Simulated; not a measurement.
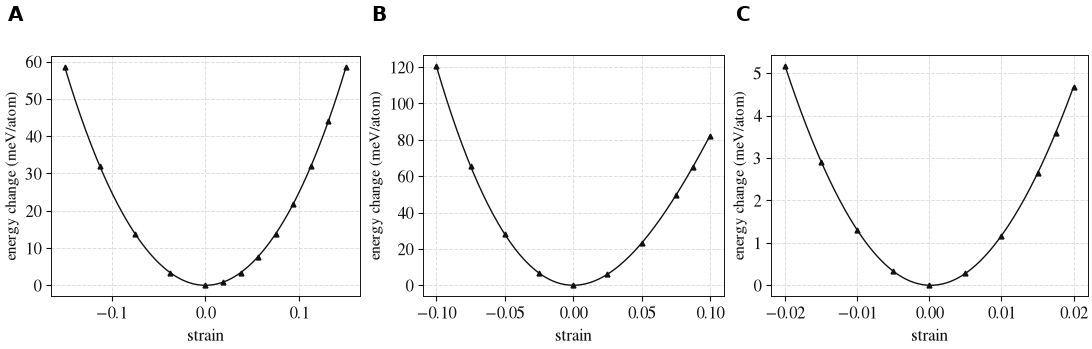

Each panel shows the energy change against strain for one of these solids: Al₂Cu, Fm-3m (No. 225), 15.6 Å³/atom, strain pattern [0, 1, 0, 0, 0, 0]; Ta₂O₅, Pmmm (No. 47), 13.0 Å³/atom, strain pattern [0, 0, 0, 0, 1, 0]; Ti₃Al, P6_3/mmc (No. 194), 16.1 Å³/atom, strain pattern [0, 0, 1, 0, 0, 0].

Computed with an electronic-structure code: homogeneous strain of a crystal along one Voigt pattern with engineering shear, fractional coordinates fixed, by plane-wave density functional theory with PAW datasets, free energies less that of the undisturbed cell, pressure positive in compression; scalar-relativistic. Level: PBEsol, no spin polarisation.

**Match the panels to the solids.**

A is Ta₂O₅ (energy change from 0.00 meV/atom to 58.52 meV/atom); B is Al₂Cu (energy change from 0 meV/atom to 120 meV/atom); C is Ti₃Al (energy change from 0.00 meV/atom to 5.16 meV/atom).

Timing: 28 of the runs behind this (PBEsol single point; inputs of 3 to 8 atoms) needed 5.7 to 11 s of wall time each (median 6.8 s), on 1 to 2 threads of AMD EPYC 9R45 (Zen 5) or Intel Xeon 6975P-C (Granite Rapids). The hosts were shared with other jobs. The program was a development build.
